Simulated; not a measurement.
**Rh: density, localisation and related maps**

Input file:

```
crystal:
  lattice:
    - [0.0, 1.89785, 1.89785]
    - [1.89785, 0.0, 1.89785]
    - [1.89785, 1.89785, 0.0]
  atoms:
    - { symbol: Rh, position: [0.0, 0.0, 0.0], spin: 0.4 }
magnetization:
  spin_polarized: true
  initial_magnetization: 0.4
  spin_locking: { lock_magnetization: hard }
kpoints:
  mp_grid: { grid: [15, 15, 15] }
scf:
  occupations: { method: fermi_dirac, width: 0.05 }
  lower_state_search: "off"
hamiltonian:
  xc: lda
  pseudopotentials: { kind: paw }
output:
  forces: true
  stress: true
  eigenvalues: true
  write_density: true
  write_potential: true
  elf: true
  volumetric_format: npy
```

Launched as:

```sh
dft run input.yaml --threads 1 --pin off --max-ram 3072MiB --backend cpu --events-out ev --progress --plain --runs-dir out
```

Below, planes, directions and counts refer to the conventional cell (a = 3.80 Å, b = 3.80 Å, c = 3.80 Å, α = 90.00°, β = 90.00°, γ = 90.00°).

Space group Fm-3m; computed pressure about −8 GPa in this cell; spin-polarised.

Level of theory: DFT, LDA, PAW with the program's default frozen-core files, scalar-relativistic.

The density is the valence pseudo-density of a PAW calculation; it isn't the true density close to the nuclei.

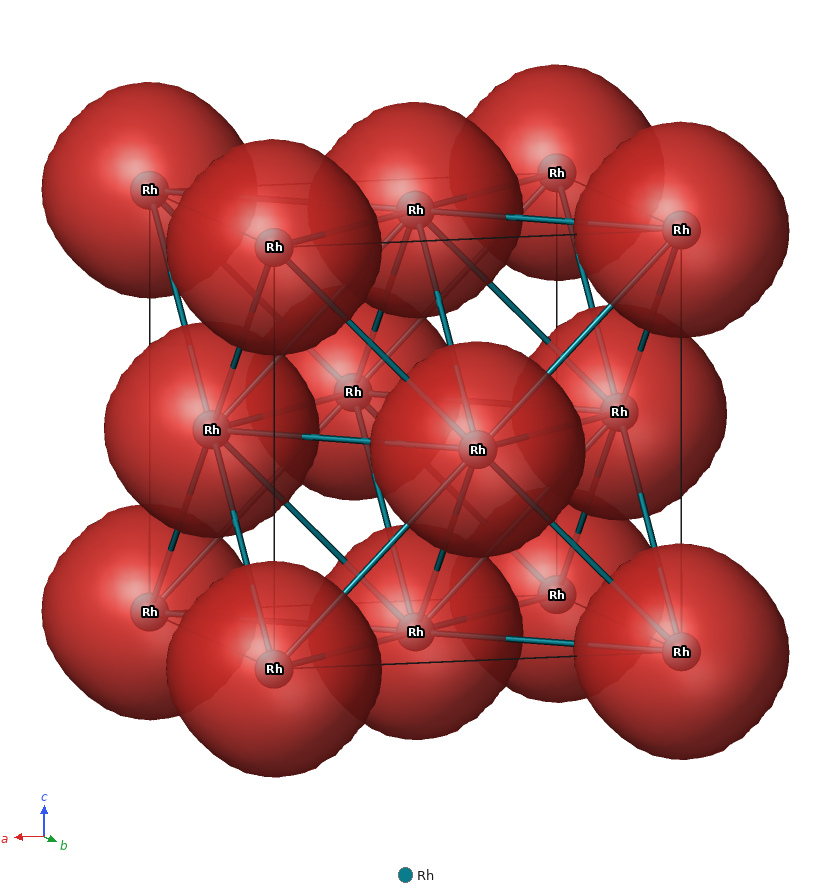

Figure 1. Isosurface of the spin density at +0.03 e/Å³ (red), seen at an oblique angle. Sticks mark near contacts.

Question: Where is the spin, and how is it ordered?

Answer: The largest spin moments sit on Rh: +0.4 μB (×4) in one cell of 4 atoms: parallel main moments, as they must be, since the calculation's own cell holds one magnetic site. The cell of the calculation (1 atoms) carries 0.4 μB of net spin moment.

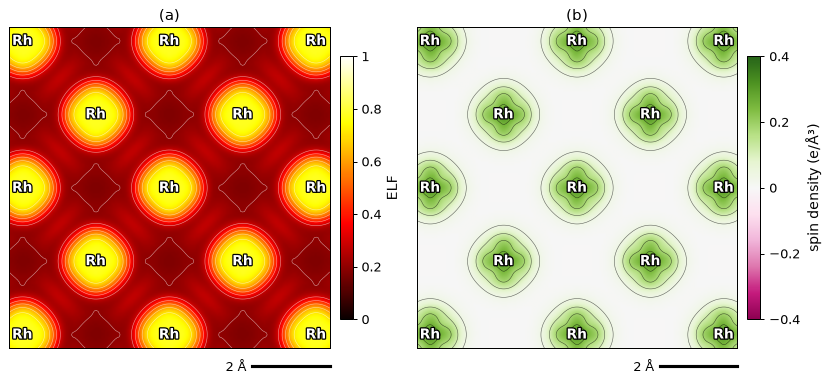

Figure 2. (a) ELF; (b) spin density (up minus down) on the (010) plane of the conventional cell.

Question: Read the bonding off the picture.

Answer: The plane passes through Rh nuclei. Rh–Rh (2.68 Å): the ELF is about 0.25 at the midpoint; no localised pair shows between them. The features right at Rh lie inside the PAW spheres, where the map follows smoothed inner orbitals and isn't to be read closely.

Question: Does the calculation make it a metal, or give it a gap?

Answer: It is metallic or semimetallic at this level of theory: no gap opens.

Run time: the run behind this took 4.8 s of wall time on one thread of Arm Neoverse V1, with a peak memory of 0.27 GiB. The host was shared, so the time is rough. The program was a development build.
